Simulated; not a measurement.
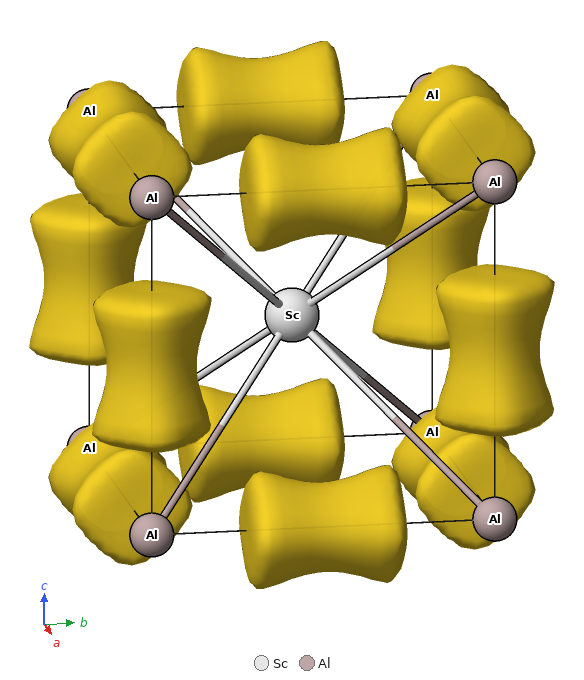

The picture shows: ScAl. Isosurface of the ELF at 0.7 (yellow), seen slightly off an axis. Only the valence region is drawn (cores and ρ < 0.01 e/Å³ removed). Sticks mark near contacts.

Space group Pm-3m; a structure from a database of computed crystals, not necessarily the ambient phase.

All numbers below come from an electronic-structure code, DFT r2SCAN, scalar-relativistic, plane waves, PAW.

**Identify the bonds, lone pairs and shells in this picture.**

The surface consists of three pockets between the atoms, centred on no nucleus (multi-centre or interstitial), counted in one cell of 2 atoms. Regions shared between cells count once.

Values along the shortest contacts:
Sc–Al (2.92 Å): the ELF peaks at about 0.60 in the valence shell of Al, 1.1 Å from its nucleus, and is about 0.30 at the midpoint: no localised pair shows between them.

A run of the r2SCAN cell relaxation behind this (2 atoms in its input) needed 28 s (wall time) on one thread of Intel Xeon at 2.7 GHz, with a peak memory of 0.45 GiB. The host was shared with other jobs. The program was a development build.
